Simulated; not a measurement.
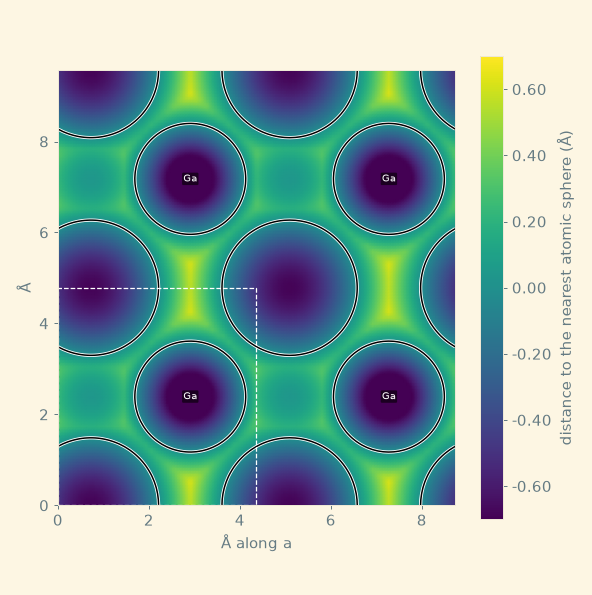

Map of the distance to the nearest atomic sphere in SrGa2 (P6/mmm, No. 191), computed on the section y = 0.333 (parallel to a and c; the dashed line is one cell). The black line marks the spheres' surfaces; positive values are empty space; unlabelled circles belong to atoms above or below the section.

Atoms are hard spheres with covalent radii (Cordero): Sr 1.95 Å, Ga 1.22 Å.

Origin of the cell: coordinates from a relaxation with the program, DFT PBE, scalar-relativistic, plane waves, PAW.

Space group P6/mmm (No. 191). a = 4.367 Å, b = 4.367 Å, c = 4.786 Å, α = 90.00°, β = 90.00°, γ = 120.00°
| atom | site | symmetry | x | y | z |
| --- | --- | --- | --- | --- | --- |
| Sr | 1a | 6/mmm | 0.0000 | 0.0000 | 0.0000 |
| Ga | 2d | -6m2 | 0.3333 | 0.6667 | 0.5000 |

Q: Where is the largest hole in this section, and how large is it?

A: At 0.667, 0.333, 0.886 (fractional), where the distance reaches 0.63 Å; it is enclosed by 3 Sr + 1 Ga in a tetrahedral arrangement. It is the largest hole of the crystal.

Q: How much of the crystal lies outside the spheres?

A: About 42 % of the cell's volume, and 44 % of this section's area.

Q: What can pass through?

A: The largest sphere that fits anywhere has a diameter of 1.26 Å; the largest that can travel through the crystal, about 0.9 Å.

Timing: the PBE cell relaxation behind this (3 atoms in its input) took 14 s of wall time on one thread (processor not recorded). The program was a development build.
